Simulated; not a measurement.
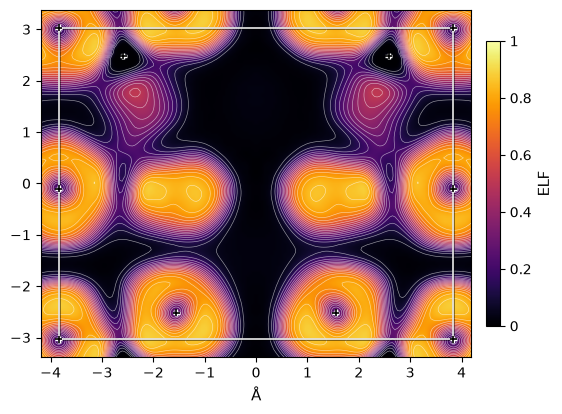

The electron localisation function on a plane through atoms (crosses mark nuclei in the plane).

Computed with DFT PBEsol, scalar-relativistic, plane waves, PAW.

Candidates:
A. Cu, a = 2.52 Å, b = 2.52 Å, c = 8.24 Å, α = 90.00°, β = 90.00°, γ = 120.00°. Space group P6₃/mmc; a structure from a database of computed crystals, not necessarily the ambient phase; computed without spin polarisation.
B. B₂O₃, a = 7.68 Å, b = 4.50 Å, c = 4.07 Å, α = 90.00°, β = 90.00°, γ = 90.00°. Space group Cmc2₁; changed on purpose from its base cell (volume × 0.94, shape and atoms relaxed); computed pressure about 10 GPa in this cell.

> Which system is this?

Candidate B: B₂O₃ on the (011̄) plane of the conventional cell, which holds B and O. B–O (1.37 Å): the ELF peaks at about 0.90 between the atoms (a short, strongly polar bond).

Of two timed runs behind this (inputs of 4 to 10 atoms), the shorter took 28 s of wall time and the longer 55 s, on 1 to 2 threads of AMD EPYC 9R45 (Zen 5) or Intel Xeon Platinum 8259CL (Skylake/Cascade Lake). The hosts were shared with other jobs. The program was a development build.
